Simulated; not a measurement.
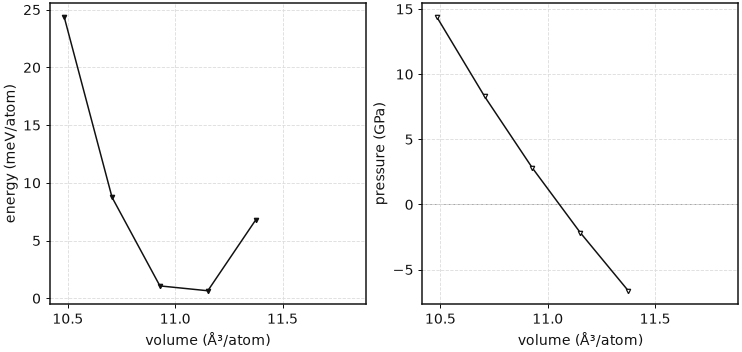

The figure shows the energy and pressure against volume for HfO₂, space group Fm-3m (No. 225).

Cell as given: a = 3.617 Å, b = 3.617 Å, c = 3.617 Å, α = 60.00°, β = 60.00°, γ = 60.00°; 3 atoms.

Method: plane-wave DFT, no spin polarisation; energies at scaled volumes of the given cell, shape and fractions fixed, counted from the fit's minimum, third-order Birch-Murnaghan fit. Level: BLYP with D4.

k mesh 9×9×9; occupations Fermi–Dirac; smearing width 0.05 eV; potentials built-in PAW; wave cutoff 420 eV; density cutoff 1680 eV.

The points at volume 11.60 Å³/atom and 11.82 Å³/atom are left out of the plot. What values does the calculation give there?

```tsv
volume (Å³/atom)	energy (meV/atom)	pressure (GPa)
11.60	18.91	-10.65
11.82	36.37	-14.27
```

Limits of the calculation: the functional was run on potentials made for another functional.

Time and hardware: the BLYP+D4 equation of state behind this (3 atoms in its input) needed 4.1 s of wall time on 2 threads of AMD EPYC 9B45 (Zen 5). The host was shared, so the time is rough. The program was a development build.
